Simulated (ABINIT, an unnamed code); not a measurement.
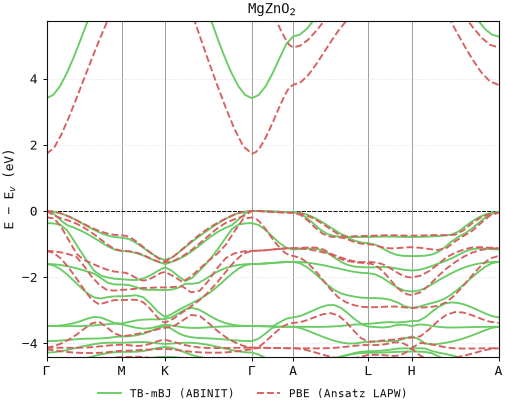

Band structures of MgZnO₂, space group P3m1 (No. 156), 4 atoms in the cell (a = 3.306 Å, c = 5.209 Å (hexagonal axes)), by two methods on the same cell. Each is counted from its own valence-band top.

> How do the methods compare?

TB-mBJ (ABINIT) gives a gap of 3.41 eV along the path and PBE (unnamed-code LAPW) gives a gap of 1.73 eV along the path.

Settings. TB-mBJ (ABINIT): JTH PAW LDA v2.0, no spin polarisation, no spin-orbit coupling, 6×6×4 k mesh, 762 eV cutoff, Fermi-Dirac smearing of 0.05 eV (ABINIT). PBE (unnamed-code LAPW): all-electron LAPW, no spin polarisation, no spin-orbit coupling, 9×9×5 k mesh, Fermi-Dirac smearing of 0.05 eV (unnamed code).

The two runs differ in program as well. The cell comes from a database of computed structures, and whether it is the stable form of this composition wasn't checked. LDA, GGA and most meta-GGA functionals understate gaps. TB-mBJ (ABINIT): the constant c of TB-mBJ comes from the pseudo density here, which moves gaps by up to 0.3 eV between sets of potentials. TB-mBJ (ABINIT): the PAW data sets were made with another functional.

Wall-clock times with 4 atoms in the input: PBE band structure in the unnamed code, 48 s on 2 threads of Intel Xeon at 2.7 GHz. Each time covers all that its run computed. The hosts were shared, so the times are rough. The unnamed code was a development build.
